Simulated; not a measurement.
## Two runs on CdTe

System: CdTe (P1, 8 atoms in the cell).
Method of run A: DFT PBEsol, scalar-relativistic, plane waves, PAW, no spin polarisation.

The structure derives from an entry of the Crystallography Open Database. Text and figures count atoms from 1; the logs count them from 0 in places.

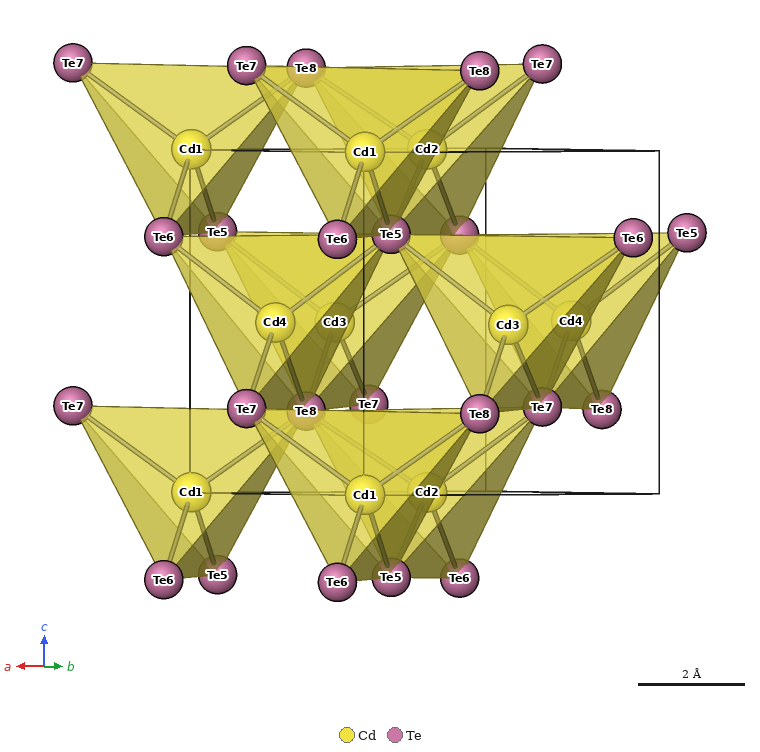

Figure 1. The input geometry (polyhedral view of the cell of the calculation, seen at an oblique angle; polyhedra are completed across the faces of the cell; atoms are numbered from 1 in the order of the input).

## The input, run A
```yaml
crystal:
  lattice:
    - [6.4893430541, 0.0, 0.0]
    - [0.0, -6.4893430541, 0.0]
    - [0.0, 0.0, -6.4893430541]
  atoms:
    - { symbol: Cd, position: [-0.0084782948, -0.0061460638, 0.0017986417] }
    - { symbol: Cd, position: [0.4949956345, 0.5052331111, 0.0026544724] }
    - { symbol: Cd, position: [0.510831839, 0.0004667282, 0.4952743508] }
    - { symbol: Cd, position: [0.0026436849, 0.4965850662, 0.5004709062] }
    - { symbol: Te, position: [0.7588923321, 0.7480557846, 0.7581713577] }
    - { symbol: Te, position: [0.2404506979, 0.259076642, 0.7498999824] }
    - { symbol: Te, position: [0.2486756278, 0.7499054493, 0.2526777189] }
    - { symbol: Te, position: [0.7519884787, 0.2468232822, 0.2390525699] }
basis:
  ecutwfc: 420
kpoints:
  mp_grid: { grid: [4, 4, 4] }
hamiltonian:
  xc: pbesol
scf:
  occupations: { method: gaussian, width: 0.05 }
output:
  forces: true
  stress: true
  eigenvalues: true
  write_density: true
  write_potential: true
  elf: true
  volumetric_format: npy
```

Command:
```bash
dft run input.yaml --threads 1 --pin off --max-ram 2560MiB --backend cpu --events-out ev --progress --plain --runs-dir out
```

Hardware: 1 thread of AMD EPYC (Zen 5), 32 GiB of memory available, shared host.

## Output, shortened to warnings, some set-up lines, iterations and results (run A)
```
Basis set: ecut = 420 eV, 5377 PW (Γ), exchange–correlation on 90×90×90 points (8 copies of the dense FFT grid, shifted against one another)
Symmetry: 1 space group operations
k-points: 36 of 64 (time reversal used)
Initial density: superposition of atomic densities (neutral atoms: chi_scale 0, normalization atom), corrected by the library's trained network
[...]
SCF iter   1: F=—  HF=-60345.273220 eV  |F-HF|=—  |Δ(HF+E_count)|=         —  Δρ=3.74e-3  dr2=4.97e-2  ethr=1.77e-3  ⟨swp⟩=6.4  Hψ=11769  notcnv=0  defer=70
SCF iter   2: F=—  HF=-60345.260136 eV  |F-HF|=—  |Δ(HF+E_count)|=   1.31e-2  Δρ=1.58e-3  dr2=1.22e-2  ethr=3.45e-5  ⟨swp⟩=2.0  Hψ=5016  notcnv=0  defer=226
SCF iter   3: F=—  HF=-60345.258359 eV  |F-HF|=—  |Δ(HF+E_count)|=   1.78e-3  Δρ=3.84e-4  dr2=7.75e-4  ethr=8.50e-6  ⟨swp⟩=2.0  Hψ=4071  notcnv=0  defer=226
SCF iter   4: F=—  HF=-60345.258729 eV  |F-HF|=—  |Δ(HF+E_count)|=   3.70e-4  Δρ=1.84e-4  dr2=1.65e-4  ethr=5.38e-7  ⟨swp⟩=2.0  Hψ=4791  notcnv=0  defer=226
SCF iter   5: F=—  HF=-60345.258866 eV  |F-HF|=—  |Δ(HF+E_count)|=   1.37e-4  Δρ=6.85e-5  dr2=2.20e-5  ethr=1.15e-7  ⟨swp⟩=2.0  Hψ=4071  notcnv=0  defer=226
SCF iter   6: F=—  HF=-60345.258842 eV  |F-HF|=—  |Δ(HF+E_count)|=   2.38e-5  Δρ=2.23e-5  dr2=1.26e-6  ethr=1.53e-8  ⟨swp⟩=2.0  Hψ=4071  notcnv=0  defer=226
SCF iter   7: F=—  HF=-60345.258844 eV  |F-HF|=—  |Δ(HF+E_count)|=   1.94e-6  Δρ=7.00e-6  dr2=1.10e-7  ethr=8.78e-10  ⟨swp⟩=2.0  Hψ=5259  notcnv=0  defer=226
SCF iter   8: F=-60345.258844 eV  HF=-60345.258844 eV  |F-HF|=2.00e-9  |Δ(HF+E_count)|=   8.41e-8  Δρ=2.78e-6  dr2=1.86e-8  ethr=6.94e-11  ⟨swp⟩=15.6  Hψ=22281  notcnv=0
SCF 1 converged in 8 iterations: F = -60345.258844 eV  dr2 = 1.86e-8
SCF converged after 8 iterations
Free energy (F): -60345.258844 eV
Harris-Foulkes:  -60345.258844 eV  (|F-HF|=2.00e-9)
Internal energy: -60345.258844 eV  (E = F + TS)
E sigma→0 (E₀):  -60345.258844 eV
Fermi energy:    7.598303 eV
--- Per-component energies (eV) ---
  E_band       = -3181.468724
  E_kinetic    = 2743.189130
  E_local      = -21746.077650  (includes V_loc(G=0)·N_el)
  E_nonlocal   = -1084.828032
  E_hartree    = 10943.997021
  E_xc         = -1194.447922
  E_vxc        = -1299.806618  (∫ρ·V_xc dr)
  E_paw        = -34395.634023  (= ΣΔE_a)
  E_vpaw       = -3681.950242  (= ΣTr[D̂ρ^β])
  E_aug_tail   = -0.000656  (compensation charges beyond the density's cutoff)
  E_ewald      = -15614.323811
  E_core_change = 2.867100  (= ΣΔE_core)
  E_smearing   = -0.000000  (= −TS)
  E_closure    = -0.000000  (closes the sum)
  Σ components = -60345.258844   (vs F -60345.258844, Δ=0.00e0)
--- Forces (eV/Å), atoms counted from 1 ---
  atom   1  Cd     0.54529720    -0.18462443     0.02851071
  atom   2  Cd    -0.00096028     0.10567056     0.12483286
  atom   3  Cd    -0.20428232    -0.04658896    -0.29885361
  atom   4  Cd    -0.26808797    -0.09996388     0.22842474
  atom   5  Te    -0.47580072     0.15407350     0.48883147
  atom   6  Te     0.49583955     0.59589640    -0.14721037
  atom   7  Te     0.03675351    -0.17349773    -0.07267010
  atom   8  Te    -0.12876105    -0.35096424    -0.35186745
  max |Σ_I F_I| component: 2.07e-6 eV/Å
--- Stress (GPa, compression-positive) ---
        0.130418       0.072891      -0.166885
        0.072891       0.211328       0.099235
       -0.166885       0.099235       0.190121
  P = ⅓ Tr σ = 0.1773 GPa (1.773 kbar)
```

For run B the input was changed thus:
```diff
-  xc: pbesol
+  xc: rpbe
+  initial_density: { chi_scale: 0.3 }
+  eigensolver: { kind: davidson }
-  write_density: true
-  write_potential: true
-  elf: true
-  volumetric_format: npy
```

What does this change do to the results?

The total energies belong to different methods, so their difference says nothing on which is more stable or more accurate. The gap on the mesh goes from 0.63 to 0.90 eV. The pressure goes from 0.18 to 4.23 GPa. The largest force goes from 0.789 to 0.865 eV/Å. The functional changes from PBEsol to RPBE. Along LDA, PBEsol, PBE and RPBE the binding weakens and the preferred volume grows, so the same cell is under more pressure with the later ones. The SCF takes 10 iterations against 8. On the same kind of shared host run B took about 1.4 times as long. The two runs start from different initial densities, which also moves the count.

## Output, shortened to warnings, some set-up lines, iterations and results (run B)
```
Basis set: ecut = 420 eV, 5377 PW (Γ), exchange–correlation on 90×90×90 points (8 copies of the dense FFT grid, shifted against one another)
Symmetry: 1 space group operations
k-points: 36 of 64 (time reversal used)
Initial density: superposition of atomic densities (chi_scale 0.3, normalization cell, long waves kept (reshape's long-wave potential 0.01 eV rms))
[...]
SCF iter   1: F=—  HF=-61017.084551 eV  |F-HF|=—  |Δ(HF+E_count)|=         —  Δρ=7.31e-2  dr2=2.05e1  ethr=1.00e-1  ⟨swp⟩=6.4  Hψ=9048  notcnv=0
SCF iter   2: F=—  HF=-61010.200125 eV  |F-HF|=—  |Δ(HF+E_count)|=    6.88e0  Δρ=1.89e-2  dr2=1.32e0  ethr=9.20e-4  ⟨swp⟩=5.0  Hψ=14530  notcnv=0  defer=18
SCF iter   3: F=—  HF=-61009.777829 eV  |F-HF|=—  |Δ(HF+E_count)|=   4.22e-1  Δρ=7.87e-3  dr2=1.37e-1  ethr=9.20e-4  ⟨swp⟩=3.1  Hψ=6594  notcnv=0  defer=1
SCF iter   4: F=—  HF=-61009.757611 eV  |F-HF|=—  |Δ(HF+E_count)|=   2.02e-2  Δρ=1.51e-3  dr2=8.67e-3  ethr=9.50e-5  ⟨swp⟩=3.8  Hψ=8029  notcnv=0  defer=4
SCF iter   5: F=—  HF=-61009.762106 eV  |F-HF|=—  |Δ(HF+E_count)|=   4.50e-3  Δρ=4.93e-4  dr2=1.48e-3  ethr=6.02e-6  ⟨swp⟩=3.1  Hψ=6958  notcnv=0
SCF iter   6: F=—  HF=-61009.763875 eV  |F-HF|=—  |Δ(HF+E_count)|=   1.77e-3  Δρ=2.26e-4  dr2=1.75e-4  ethr=1.03e-6  ⟨swp⟩=4.0  Hψ=6484  notcnv=0  defer=1
SCF iter   7: F=—  HF=-61009.764472 eV  |F-HF|=—  |Δ(HF+E_count)|=   5.97e-4  Δρ=1.06e-4  dr2=1.59e-5  ethr=1.21e-7  ⟨swp⟩=4.1  Hψ=7373  notcnv=0  defer=1
SCF iter   8: F=—  HF=-61009.764475 eV  |F-HF|=—  |Δ(HF+E_count)|=   3.52e-6  Δρ=1.85e-5  dr2=8.37e-7  ethr=1.10e-8  ⟨swp⟩=4.0  Hψ=8620  notcnv=0
SCF iter   9: F=—  HF=-61009.764479 eV  |F-HF|=—  |Δ(HF+E_count)|=   3.76e-6  Δρ=1.10e-5  dr2=2.10e-7  ethr=5.81e-10  ⟨swp⟩=4.0  Hψ=7158  notcnv=0
SCF iter  10: F=-61009.764479 eV  HF=-61009.764479 eV  |F-HF|=2.21e-8  |Δ(HF+E_count)|=   2.96e-7  Δρ=3.26e-6  dr2=1.97e-8  ethr=1.46e-10  ⟨swp⟩=4.0  Hψ=7407  notcnv=0
SCF 1 converged in 10 iterations: F = -61009.764479 eV  dr2 = 1.97e-8
  Residual-converged pass: ⟨swp⟩=3.0  Hψ=5916  notcnv=0  max |occ|·‖R‖ = 6.3e-6 eV (tolerance 6.7e-6 eV)  dr2=2.01e-8  dr2_onsite=8.18e-9  max |Δocc| = 2.6e-39
SCF converged after 10 iterations
Free energy (F): -61009.764479 eV
Harris-Foulkes:  -61009.764479 eV  (|F-HF|=2.21e-8)
Internal energy: -61009.764479 eV  (E = F + TS)
E sigma→0 (E₀):  -61009.764479 eV
Fermi energy:    7.985179 eV
--- Per-component energies (eV) ---
  E_band       = -3149.113945
  E_kinetic    = 2742.430781
  E_local      = -21732.691782  (includes V_loc(G=0)·N_el)
  E_nonlocal   = -1115.095651
  E_hartree    = 10968.940345
  E_xc         = -1206.895543
  E_vxc        = -1303.332920  (∫ρ·V_xc dr)
  E_paw        = -35051.523534  (= ΣΔE_a)
  E_vpaw       = -3678.305324  (= ΣTr[D̂ρ^β])
  E_aug_tail   = -0.000628  (compensation charges beyond the density's cutoff)
  E_ewald      = -15614.323811
  E_core_change = -0.604656  (= ΣΔE_core)
  E_smearing   = -0.000000  (= −TS)
  E_closure    = 0.000000  (closes the sum)
  Σ components = -61009.764479   (vs F -61009.764479, Δ=0.00e0)
--- Forces (eV/Å), atoms counted from 1 ---
  atom   1  Cd     0.60234938    -0.19577906     0.02997736
  atom   2  Cd    -0.00229975     0.11301308     0.13407315
  atom   3  Cd    -0.21790092    -0.05296362    -0.33948918
  atom   4  Cd    -0.30821579    -0.10595468     0.26236895
  atom   5  Te    -0.51108639     0.17621672     0.52954490
  atom   6  Te     0.53743991     0.65790847    -0.16173222
  atom   7  Te     0.03560836    -0.19923423    -0.08975234
  atom   8  Te    -0.13589967    -0.39319896    -0.36499318
  max |Σ_I F_I| component: 7.73e-6 eV/Å
--- Stress (GPa, compression-positive) ---
        4.181655       0.077241      -0.198049
        0.077241       4.269638       0.104316
       -0.198049       0.104316       4.248669
  P = ⅓ Tr σ = 4.2333 GPa (42.333 kbar)
```

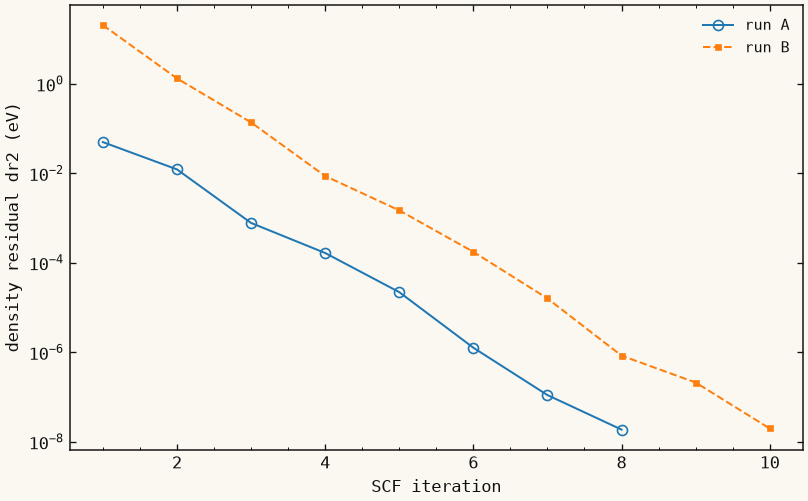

Figure 2. Convergence of the two runs: density residual dr2 against the SCF iteration. Run A takes 8 iterations in all, and run B takes 10.

## The two runs side by side

```tsv
quantity	run A	run B
outcome	converged	converged
free energy per atom (eV)	−7543.1574	−7626.2206
gap on the mesh (eV)	0.63	0.90
pressure (GPa)	0.18	4.23
largest force (eV/Å)	0.789	0.865
SCF iterations	8	10
irreducible k-points	36	36
plane waves at Γ	5377	5377
wall time (shared host)	25 s	36 s
```
